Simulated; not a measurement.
## A series of single points on AlRu

System: AlRu (Pmmm, 2 atoms in the cell).
Method: DFT r2SCAN, scalar-relativistic, plane waves, PAW, no spin polarisation.

The 7 runs differ only in the geometry, by a strain of the cell at fixed fractional positions. Against run 4, the strain is εxx = −0.93 η and εyy = η. The structure derives from an entry of the Crystallography Open Database.

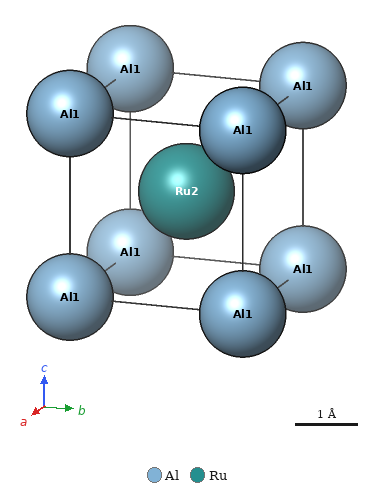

Figure 1. The structure of run 4 (spheres-only view of the cell of the calculation, set on other vectors, seen slightly off an axis; atoms are numbered from 1 in the order of the input). An atom can appear more than once, as a periodic image.

**Input of run 4**
```yaml
crystal:
  lattice:
    - [3.094472821, 0.0, 0.0]
    - [0.0, 2.8707759906, 0.0]
    - [0.0, 0.0, 2.9826244058]
  atoms:
    - { symbol: Al, position: [0.0, 0.0, 0.0] }
    - { symbol: Ru, position: [0.5, 0.5, 0.5] }
basis:
  ecutwfc: 500
kpoints:
  mp_grid: { grid: [20, 20, 20] }
hamiltonian:
  xc: r2scan
scf:
  occupations: { method: gaussian, width: 0.15 }
output:
  forces: true
  stress: true
  eigenvalues: true
```

Command:
```bash
dft run input.yaml --threads 1 --pin off --max-ram 2560MiB --backend cpu --events-out ev --progress --plain --runs-dir out
```

Run 6 differs from it as follows:
```diff
-    - [3.094472821, 0.0, 0.0]
-    - [0.0, 2.8707759906, 0.0]
+    - [2.7589275754, 0.0, 0.0]
+    - [0.0, 3.2063212362, 0.0]
```

**Results, with one run withheld**

```tsv
run	strain parameter η (%)	free energy per atom, from the lowest run given (meV)	pressure (GPa)
1	−7.7922	215.69	7.96
2	−5.8390	143.88	5.37
3	−1.9429	45.32	1.83
4	0.0000	16.65	0.79
5	1.9532	0.00	0.18
6	11.6883	?	?
7	19.4805	386.79	15.04
```

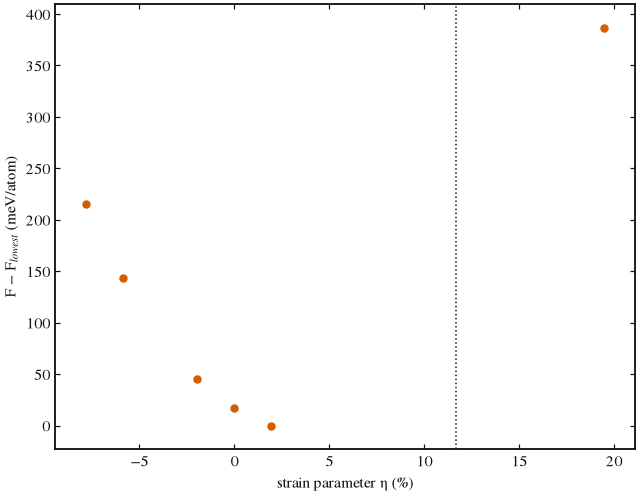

Figure 2. Free energy per atom of the runs given; the dotted line marks run 6.

Fit the runs given and predict run 6.

A cubic polynomial in the coordinate, fitted to the 6 runs given, misses them by at most 0.47 meV per atom. With x = η − 0.9766, it reads F = 6.6445 − 8.1381 x + 1.7111 x² − 0.0087011 x³ (meV per atom). At run 6 it gives 105.11 meV per atom, and the run itself gives 87.53. The fit has its minimum at η = 3.3994 %.

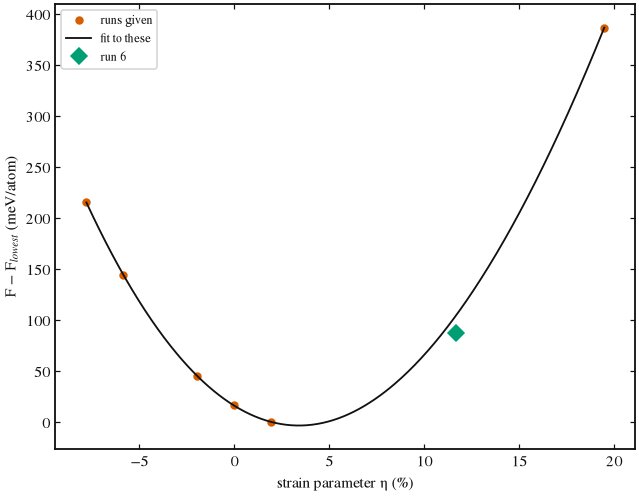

Figure 3. The fit and the withheld run.

**Output, shortened to warnings, some set-up lines, iterations and results (run 6)**
```
Basis set: ecut = 500 eV, 655 PW (Γ), exchange–correlation on 96×96×96 points (64 copies of the dense FFT grid, shifted against one another)
Symmetry: 8 space group operations
k-points: 1331 of 8000
Initial density: superposition of atomic densities (neutral atoms: chi_scale 0, normalization atom), corrected by the library's trained network
[...]
SCF iter   1: F=—  HF=-6432.345024 eV  |F-HF|=—  |Δ(HF+E_count)|=         —  Δρ=7.87e-3  dr2=7.01e-3  dr2_τ=2.18e-2  ethr=1.77e-3  ⟨swp⟩=4.9  Hψ=99300  notcnv=0
SCF iter   2: F=—  HF=-6432.364660 eV  |F-HF|=—  |Δ(HF+E_count)|=   1.96e-2  Δρ=4.48e-3  dr2=2.91e-3  dr2_τ=8.11e-5  ethr=3.69e-5  ⟨swp⟩=2.0  Hψ=41801  notcnv=0
SCF iter   3: F=—  HF=-6432.365646 eV  |F-HF|=—  |Δ(HF+E_count)|=   9.86e-4  Δρ=4.09e-3  dr2=6.26e-3  dr2_τ=4.54e-4  ethr=1.53e-5  ⟨swp⟩=2.0  Hψ=25904  notcnv=0
SCF iter   4: F=—  HF=-6432.364279 eV  |F-HF|=—  |Δ(HF+E_count)|=   1.37e-3  Δρ=4.82e-4  dr2=2.78e-5  dr2_τ=8.19e-6  ethr=1.53e-5  ⟨swp⟩=2.4  Hψ=27946  notcnv=0
SCF iter   5: F=—  HF=-6432.364282 eV  |F-HF|=—  |Δ(HF+E_count)|=   3.14e-6  Δρ=1.78e-4  dr2=7.31e-6  dr2_τ=4.60e-7  ethr=1.46e-7  ⟨swp⟩=2.6  Hψ=31266  notcnv=0
SCF iter   6: F=-6432.364283 eV  HF=-6432.364283 eV  |F-HF|=2.25e-8  |Δ(HF+E_count)|=   7.66e-7  Δρ=2.86e-5  dr2=7.43e-8  dr2_τ=1.72e-8  ethr=5.26e-10  ⟨swp⟩=3.9  Hψ=81911  …
SCF 1 converged in 6 iterations: F = -6432.364283 eV  dr2 = 7.43e-8
SCF converged after 6 iterations
Free energy (F): -6432.364283 eV
Harris-Foulkes:  -6432.364283 eV  (|F-HF|=2.25e-8)
Internal energy: -6432.348600 eV  (E = F + TS)
E sigma→0 (E₀):  -6432.356441 eV
Entropy (-TS):   -0.015683 eV (-7.841 meV/atom)
Fermi energy:    16.404689 eV
--- Per-component energies (eV) ---
  E_band       = -131.134067
  E_kinetic    = 544.157194
  E_local      = -1797.699294  (includes V_loc(G=0)·N_el)
  E_nonlocal   = 354.126097
  E_hartree    = 641.547035
  E_xc         = -223.184818
  E_vxc        = -301.802096  (∫ρ·V_xc dr)
  E_paw        = -3953.318458  (= ΣΔE_a)
  E_vpaw       = -233.621280  (= ΣTr[D̂ρ^β])
  E_aug_tail   = 0.000097  (compensation charges beyond the density's cutoff)
  E_vtau       = 20.618525  (kinetic-family band-sum trace: ∫τ·v_τ [+ j·A + Jᵃ·Aᵃ] dr)
  E_ewald      = -1997.605389
  E_core_change = -0.371064  (= ΣΔE_core)
  E_smearing   = -0.015683  (= −TS)
  E_closure    = -0.000000  (closes the sum)
  Σ components = -6432.364283   (vs F -6432.364283, Δ=0.00e0)
--- Forces (eV/Å), atoms counted from 1 ---
  atom   1  Al     0.00000000     0.00000000     0.00000000
  atom   2  Ru     0.00000000     0.00000000     0.00000000
  max |Σ_I F_I| component: 0.00e0 eV/Å
--- Stress (GPa, compression-positive) ---
       20.186155       0.000000       0.000000
        0.000000     -10.775618       0.000000
        0.000000       0.000000       0.642967
  P = ⅓ Tr σ = 3.3512 GPa (33.512 kbar)
```

Timing: 7 timed runs behind this (r2SCAN single point; inputs of 2 atoms) needed 40 to 61 s of wall time each (median 45 s), on one thread of Intel Xeon at 2.7 GHz. The hosts were shared, and the program was a development build.
